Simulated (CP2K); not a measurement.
# Geometry relaxation, with input and output: SnO$_{2}$ (part 3 of 4)

SnO$_{2}$ (P4₂/mnm, 6 atoms in the cell); DFT, PBE, Gaussian and plane waves, basis SZV-MOLOPT-SR-GTH, GTH potentials (CP2K 2026.2); 5×5×5 k-mesh. The structure derives from an entry of the Crystallography Open Database. The geometry comes from this level: r2SCAN.

Geometry of the input (Å; fractional positions):
```
4.7605  0.0000  0.0000
0.0000  4.7605  0.0000
0.0000  0.0000  3.2002
Sn -0.0000  0.0000  0.0000
Sn 0.5000  0.5000  0.5000
O  0.3059  0.3059  0.0000
O  0.1941  0.8059  0.5000
O  0.6941  0.6941  0.0000
O  0.8059  0.1941  0.5000
```

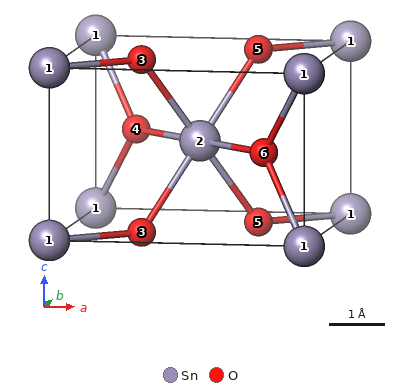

Figure 1. The structure as given in the input (ball-and-stick view of the cell of the calculation, seen slightly off an axis; atoms are numbered from 1 in the order of the input).

Output, continued:
```
 FORCES| Atomic forces [hartree/bohr]
 FORCES|   Atom     x               y               z               |f|
 FORCES|      1  6.53885031E-09 -6.98192979E-09 -9.75531456E-12   9.56577242E-09
 FORCES|      2  4.36407641E-09 -5.00601943E-09 -1.25366856E-11   6.64120099E-09
 FORCES|      3 -1.98427593E-04 -1.98430073E-04  2.34602846E-10   2.80620747E-04
 FORCES|      4 -1.32400617E-05  1.32399460E-05  4.42786064E-11   1.87241930E-05
 FORCES|      5  1.98430348E-04  1.98427867E-04  2.31074309E-10   2.80621136E-04
 FORCES|      6  1.32332780E-05 -1.32333938E-05  4.92949711E-11   1.87147631E-05
 FORCES| Sum     6.87415702E-09 -7.64118579E-09  5.36958732E-10
 FORCES| Total atomic force                                       1.02922340E-08

 STRESS| Analytical stress tensor [bar]
 STRESS|                        x                   y                   z
 STRESS|      x        1.57015318501E+03   1.69133430461E+01   1.40815290143E-05
 STRESS|      y        1.69133430461E+01   1.57015318461E+03   2.83691229792E-05
 STRESS|      z        1.40815290143E-05   2.83691229792E-05   3.10881624229E+03
 STRESS| 1/3 Trace                                             2.08304087064E+03
 STRESS| Determinant                                           7.66352725849E+09

 STRESS| Eigenvectors and eigenvalues of the analytical stress tensor [bar]
 STRESS|                        1                   2                   3
 STRESS| Eigenvalues   1.55323984176E+03   1.58706652786E+03   3.10881624229E+03
 STRESS|      x          -0.707106777054      0.707106785320      0.000000009356
 STRESS|      y           0.707106785320      0.707106777054      0.000000018540
 STRESS|      z          -0.000000006495     -0.000000019725      1.000000000000

 SPGR STRESS| Symmetrized stress tensor [GPa]
 SPGR STRESS|                        x                   y                   z
 SPGR STRESS|      x        1.57015318481E-01   0.00000000000E+00   0.00000000000E+00
 SPGR STRESS|      y        0.00000000000E+00   1.57015318481E-01  -2.32090852118E-26
 SPGR STRESS|      z        0.00000000000E+00  -2.32090852118E-26   3.10881624229E-01
 SPGR STRESS| 1/3 Trace                                             2.08304087064E-01
 SPGR STRESS| Determinant                                           7.66441657011E-03

 SPGR STRESS| Eigenvectors and eigenvalues of the symmetrized stress tensor [GPa]
 SPGR STRESS|                        1                   2                   3
 SPGR STRESS| Eigenvalues   1.57015318481E-01   1.57015318481E-01   3.10881624229E-01
 SPGR STRESS|      x           1.000000000000      0.000000000000      0.000000000000
 SPGR STRESS|      y           0.000000000000      1.000000000000      0.000000000000
 SPGR STRESS|      z           0.000000000000      0.000000000000      1.000000000000

 OPT| **************************************************************************
 OPT| Step number                                                             11
 OPT| Optimization method                                                   BFGS
 OPT| Total energy [hartree]                                      -70.9757862654
 OPT| Internal pressure [bar]                                    2083.0408706355
 OPT| Effective energy change [hartree]                            -0.0000213616
 OPT| Predicted energy change [hartree]                            -0.0000168092
 OPT| Scaling factor                                                0.0000000000
 OPT| Step size                                                     0.0076162984
 OPT| Trust radius                                                  0.4724315332
 OPT| Decrease in energy                                                     YES
 OPT| Used time [s]                                                       16.616
 OPT|
 OPT| Maximum step size                                             0.0076162984
 OPT| Convergence limit for maximum step size                       0.0030000000
 OPT| Maximum step size is converged                                          NO
 OPT|
 OPT| RMS step size                                                 0.0032156913
 OPT| Convergence limit for RMS step size                           0.0015000000
 OPT| RMS step size is converged                                              NO
 OPT|
 OPT| Maximum gradient                                              0.0009167134
 OPT| Convergence limit for maximum gradient                        0.0003000000
 OPT| Maximum gradient is converged                                           NO
 OPT|
 OPT| RMS gradient                                                  0.0002127910
 OPT| Convergence limit for RMS gradient                            0.0003000000
 OPT| RMS gradient is converged                                              YES
 OPT|
 OPT| Pressure deviation [bar]                                   2083.0408706355
 OPT| Pressure tolerance [bar]                                    300.0000000000
 OPT| Pressure is converged                                                   NO
 OPT| **************************************************************************
 OPT| Estimated peak process memory after this step [MiB]                    317

 --------------------------
 OPTIMIZATION STEP:     12
 --------------------------

 CELL| Volume [angstrom^3]:                                            81.567602
 CELL| Vector a [angstrom]:       4.930     0.000     0.000   |a| =     4.930335
 CELL| Vector b [angstrom]:       0.000     4.930     0.000   |b| =     4.930335
 CELL| Vector c [angstrom]:       0.000     0.000     3.356   |c| =     3.355558
 CELL| Angle (b,c), alpha [degree]:                                    90.000000
 CELL| Angle (a,c), beta  [degree]:                                    90.000000
 CELL| Angle (a,b), gamma [degree]:                                    90.000000
 CELL| Numerically orthorhombic:                                             YES
 CELL| Periodicity                                                           XYZ

 Extrapolation method: initial_guess

 Number of electrons:                                                         32
 Number of occupied orbitals:                                                 16
 Number of molecular orbitals:                                                24

 Number of orbital functions:                                                 24
 Number of independent orbital functions:                                     24

 SCF WAVEFUNCTION OPTIMIZATION

  ------------------------------------------------------------------------------
     1 Broy./Diag. 0.30E+00    0.9     1.61517025       -70.8531369512 -7.09E+01
     2 Broy./Diag. 0.30E+00    1.6     0.31336999       -65.3139349278  5.54E+00
     3 Broy./Diag. 0.30E+00    1.4     0.25210645       -69.5814462132 -4.27E+00
     4 Broy./Diag. 0.30E+00    1.4     0.02761383       -71.1088972496 -1.53E+00
     5 Broy./Diag. 0.30E+00    1.5     0.02189711       -70.8456607941  2.63E-01
     6 Broy./Diag. 0.30E+00    1.6     0.00065836       -71.0007792439 -1.55E-01
     7 Broy./Diag. 0.30E+00    1.5     0.00075531       -70.9720089293  2.88E-02
     8 Broy./Diag. 0.30E+00    1.8     0.00000556       -70.9751662954 -3.16E-03
     9 Broy./Diag. 0.30E+00    1.5     0.00000593       -70.9757996123 -6.33E-04
    10 Broy./Diag. 0.30E+00    1.6     0.00000047       -70.9757811755  1.84E-05

  *** SCF run converged in    10 steps ***

  Electronic density on regular grids:        -32.0000000065       -0.0000000065
  Core density on regular grids:               31.9999999958       -0.0000000042
  Total charge density on r-space grids:       -0.0000000106
  Total charge density g-space grids:          -0.0000000106

  Overlap energy of the core charge distribution:               0.00000003575878
  Self energy of the core charge distribution:               -181.02554457510971
  Core Hamiltonian energy:                                     52.71850345260905
  Hartree energy:                                              73.82989250342119
  Exchange-correlation energy:                                -16.49862966725215
  Electronic entropic energy:                                  -0.00000292495051
  Fermi energy:                                                 0.18249965360441

  Total energy:                                               -70.97578117552462
  Total energy (extrapolated to T->0):                        -70.97577971304936

 ENERGY| Total FORCE_EVAL ( QS ) energy [hartree]            -70.975789404991858

 FORCES| Atomic forces [hartree/bohr]
 FORCES|   Atom     x               y               z               |f|
 FORCES|      1 -6.06863983E-10 -2.68229199E-10 -2.88472019E-11   6.64125710E-10
 FORCES|      2 -7.48468692E-10 -5.03521479E-10 -3.23372419E-11   9.02654397E-10
 FORCES|      3 -1.00445081E-04 -1.00444979E-04  2.22684359E-10   1.42050724E-04
 FORCES|      4 -1.18803625E-04  1.18803363E-04  4.23646111E-11   1.68013512E-04
 FORCES|      5  1.00445561E-04  1.00445625E-04  2.23464773E-10   1.42051520E-04
 FORCES|      6  1.18803633E-04 -1.18803858E-04  4.16251792E-11   1.68013868E-04
 FORCES| Sum    -8.67105550E-10 -6.20999392E-10  4.68954478E-10
 FORCES| Total atomic force                                       1.16508823E-09

 STRESS| Analytical stress tensor [bar]
 STRESS|                        x                   y                   z
 STRESS|      x        2.77921149558E+02   1.71755555251E+01   2.73641543417E-05
 STRESS|      y        1.71755555251E+01   2.77921149239E+02   6.31176340048E-06
 STRESS|      z        2.73641543417E-05   6.31176340048E-06   6.38862085932E+02
 STRESS| 1/3 Trace                                             3.98234794910E+02
 STRESS| Determinant                                           4.91573489818E+07

 STRESS| Eigenvectors and eigenvalues of the analytical stress tensor [bar]
 STRESS|                        1                   2                   3
 STRESS| Eigenvalues   2.60745593873E+02   2.95096704923E+02   6.38862085932E+02
 STRESS|      x          -0.707106777903      0.707106784470      0.000000076819
 STRESS|      y           0.707106784470      0.707106777903      0.000000021142
 STRESS|      z           0.000000039370     -0.000000069270      1.000000000000

 SPGR STRESS| Symmetrized stress tensor [GPa]
 SPGR STRESS|                        x                   y                   z
 SPGR STRESS|      x        2.77921149398E-02   0.00000000000E+00  -3.48136278177E-26
 SPGR STRESS|      y        0.00000000000E+00   2.77921149398E-02  -4.64181704236E-26
 SPGR STRESS|      z       -3.48136278177E-26  -4.64181704236E-26   6.38862085932E-02
 SPGR STRESS| 1/3 Trace                                             3.98234794910E-02
 SPGR STRESS| Determinant                                           4.93458131104E-05

 SPGR STRESS| Eigenvectors and eigenvalues of the symmetrized stress tensor [GPa]
 SPGR STRESS|                        1                   2                   3
 SPGR STRESS| Eigenvalues   2.77921149398E-02   2.77921149398E-02   6.38862085932E-02
 SPGR STRESS|      x           1.000000000000      0.000000000000      0.000000000000
 SPGR STRESS|      y           0.000000000000      1.000000000000      0.000000000000
 SPGR STRESS|      z           0.000000000000      0.000000000000      1.000000000000

 OPT| **************************************************************************
 OPT| Step number                                                             12
 OPT| Optimization method                                                   BFGS
 OPT| Total energy [hartree]                                      -70.9757894050
 OPT| Internal pressure [bar]                                     398.2347949096
 OPT| Effective energy change [hartree]                            -0.0000031396
 OPT| Predicted energy change [hartree]                            -0.0000026347
 OPT| Scaling factor                                                0.0000000000
 OPT| Step size                                                     0.0036002303
 OPT| Trust radius                                                  0.4724315332
 OPT| Decrease in energy                                                     YES
 OPT| Used time [s]                                                       16.928
 OPT|
 OPT| Maximum step size                                             0.0036002303
 OPT| Convergence limit for maximum step size                       0.0030000000
 OPT| Maximum step size is converged                                          NO
 OPT|
 OPT| RMS step size                                                 0.0011025001
 OPT| Convergence limit for RMS step size                           0.0015000000
 OPT| RMS step size is converged                                             YES
 OPT|
 OPT| Maximum gradient                                              0.0001884951
 OPT| Convergence limit for maximum gradient                        0.0003000000
 OPT| Maximum gradient is converged                                          YES
 OPT|
 OPT| RMS gradient                                                  0.0000417365
 OPT| Convergence limit for RMS gradient                            0.0003000000
 OPT| RMS gradient is converged                                              YES
 OPT|
 OPT| Pressure deviation [bar]                                    398.2347949096
 OPT| Pressure tolerance [bar]                                    300.0000000000
 OPT| Pressure is converged                                                   NO
 OPT| **************************************************************************
 OPT| Estimated peak process memory after this step [MiB]                    317

 --------------------------
 OPTIMIZATION STEP:     13
 --------------------------

 CELL| Volume [angstrom^3]:                                            81.589504
 CELL| Vector a [angstrom]:       4.931     0.000     0.000   |a| =     4.930594
 CELL| Vector b [angstrom]:       0.000     4.931     0.000   |b| =     4.930594
 CELL| Vector c [angstrom]:       0.000     0.000     3.356   |c| =     3.356107
 CELL| Angle (b,c), alpha [degree]:                                    90.000000
 CELL| Angle (a,c), beta  [degree]:                                    90.000000
 CELL| Angle (a,b), gamma [degree]:                                    90.000000
 CELL| Numerically orthorhombic:                                             YES
 CELL| Periodicity                                                           XYZ

 Extrapolation method: initial_guess

 Number of electrons:                                                         32
 Number of occupied orbitals:                                                 16
 Number of molecular orbitals:                                                24

 Number of orbital functions:                                                 24
 Number of independent orbital functions:                                     24

 SCF WAVEFUNCTION OPTIMIZATION

  ------------------------------------------------------------------------------
     1 Broy./Diag. 0.30E+00    1.1     1.61507291       -70.8526884510 -7.09E+01
     2 Broy./Diag. 0.30E+00    1.8     0.31352762       -65.3141333277  5.54E+00
     3 Broy./Diag. 0.30E+00    2.3     0.25210840       -69.5818132883 -4.27E+00
     4 Broy./Diag. 0.30E+00    1.4     0.02762763       -71.1089328603 -1.53E+00
     5 Broy./Diag. 0.30E+00    1.2     0.02191196       -70.8455728191  2.63E-01
     6 Broy./Diag. 0.30E+00    1.2     0.00065910       -71.0007958554 -1.55E-01
     7 Broy./Diag. 0.30E+00    1.2     0.00075608       -70.9720052081  2.88E-02
     8 Broy./Diag. 0.30E+00    1.4     0.00000555       -70.9751660420 -3.16E-03
     9 Broy./Diag. 0.30E+00    1.3     0.00000593       -70.9757996637 -6.34E-04
    10 Broy./Diag. 0.30E+00    1.2     0.00000047       -70.9757812637  1.84E-05

  *** SCF run converged in    10 steps ***

  Electronic density on regular grids:        -32.0000000065       -0.0000000065
  Core density on regular grids:               31.9999999958       -0.0000000042
  Total charge density on r-space grids:       -0.0000000107
  Total charge density g-space grids:          -0.0000000107

  Overlap energy of the core charge distribution:               0.00000003562206
  Self energy of the core charge distribution:               -181.02554457510971
  Core Hamiltonian energy:                                     52.71667307357424
  Hartree energy:                                              73.83121345710317
  Exchange-correlation energy:                                -16.49812032624861
  Electronic entropic energy:                                  -0.00000292859494
  Fermi energy:                                                 0.18240060566602

  Total energy:                                               -70.97578126365502
  Total energy (extrapolated to T->0):                        -70.97577979935755

 ENERGY| Total FORCE_EVAL ( QS ) energy [hartree]            -70.975789536418134

 FORCES| Atomic forces [hartree/bohr]
 FORCES|   Atom     x               y               z               |f|
 FORCES|      1 -3.19495260E-09  2.78170888E-09  1.07808792E-11   4.23624157E-09
 FORCES|      2 -2.37521924E-09  1.78399290E-09  5.16823159E-11   2.97102140E-09
 FORCES|      3 -9.20281310E-05 -9.20270477E-05  2.66419738E-10   1.30146665E-04
 FORCES|      4 -1.27177128E-04  1.27177023E-04 -5.50210615E-11   1.79855545E-04
 FORCES|      5  9.20273293E-05  9.20284499E-05 -2.71915100E-10   1.30147090E-04
 FORCES|      6  1.27179986E-04 -1.27180131E-04 -5.46230448E-11   1.79859763E-04
 FORCES| Sum    -3.51360031E-09  2.86018246E-09 -5.26762731E-11
 FORCES| Total atomic force                                       4.53087250E-09

 STRESS| Analytical stress tensor [bar]
 STRESS|                        x                   y                   z
 STRESS|      x        8.51599493647E+00   1.71542041772E+01   8.75696257090E-05
 STRESS|      y        1.71542041772E+01   8.51599107893E+00   1.07134347816E-04
 STRESS|      z        8.75696257090E-05   1.07134347816E-04   2.45729459097E+01
 STRESS| 1/3 Trace                                             1.38683106417E+01
 STRESS| Determinant                                          -5.44891766934E+03

 STRESS| Eigenvectors and eigenvalues of the analytical stress tensor [bar]
 STRESS|                        1                   2                   3
 STRESS| Eigenvalues  -8.63821116948E+00   2.45729458924E+01   2.56701972022E+01
 STRESS|      x          -0.707106741433     -0.000089018065      0.707106815337
 STRESS|      y           0.707106820940     -0.000088428954      0.707106735904
 STRESS|      z          -0.000000416557      0.999999992128      0.000125473990
```

The PBE relaxation behind this (6 atoms in its input) needed 4.4 min of wall time on 2 threads of Intel Xeon at 2.5 GHz (Skylake/Cascade Lake). Launch command: `cp2k.psmp -i run.inp`. The host was shared, so the time is rough.
